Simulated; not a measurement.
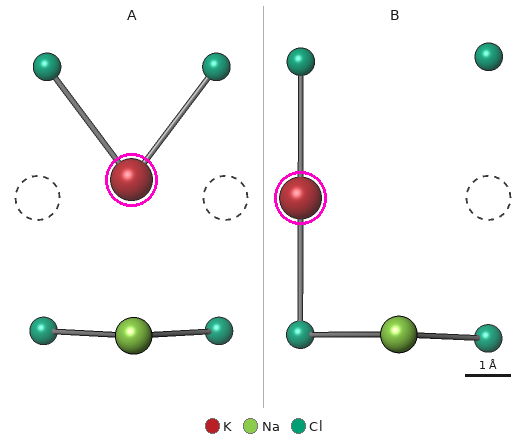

A vacancy jump of potassium in K$_{2}$NaCl$_{3}$ (P-3m1 phase), in a cell of charge −1 (on a uniform background) with 23 atoms, whose images lie 8.5 Å apart. One frame is the relaxed vacancy; in the other the neighbouring K atom (ringed) was set half-way along its jump of 4.25 Å and all atoms were relaxed in the symmetry of that start. Dashed circles mark empty sites. A ball-and-stick model of the slice 3.8 Å thick through the jump, out to 4.5 Å from its middle, seen across the jump.

Method: DFT PBEsol, scalar-relativistic, plane waves, PAW. Settings: plane-wave cutoff 420 eV; k-point mesh 3 × 3 × 2; occupations gaussian; smearing width 0.05 eV; no spin polarisation; atoms relaxed in a fixed cell; force threshold 0.02 eV/Å.

Question: Which frame is the half-way one, and how far apart are the two in energy?

Answer: Frame A is the half-way start after relaxation. It lies 0.67 eV above the relaxed vacancy. The atom stays half-way, bowed 0.41 Å off the straight line. The symmetry of the start was kept and can hold it there, so for a path with one hump at the middle this is the barrier or an upper bound to it. There it has 4 Cl as nearest neighbours, the closest at 2.79 Å. The gap on the mesh is 4.90 eV with the relaxed vacancy and 4.77 eV half-way.

Limits of the set-up: the cell is charged, on a uniform background, and energies carry no finite-size correction.

Run times: of two of the runs behind this (PBEsol relaxation; inputs of 23 atoms), the shorter took 57 s of wall time and the longer 4.3 min, on 4 threads of Arm Neoverse V1. Launch command: `dft run input.yaml --threads 4 --pin off --max-ram 9216MiB --backend cpu --events-out ev --progress --plain --runs-dir out`. The hosts were shared, and the program was a development build.
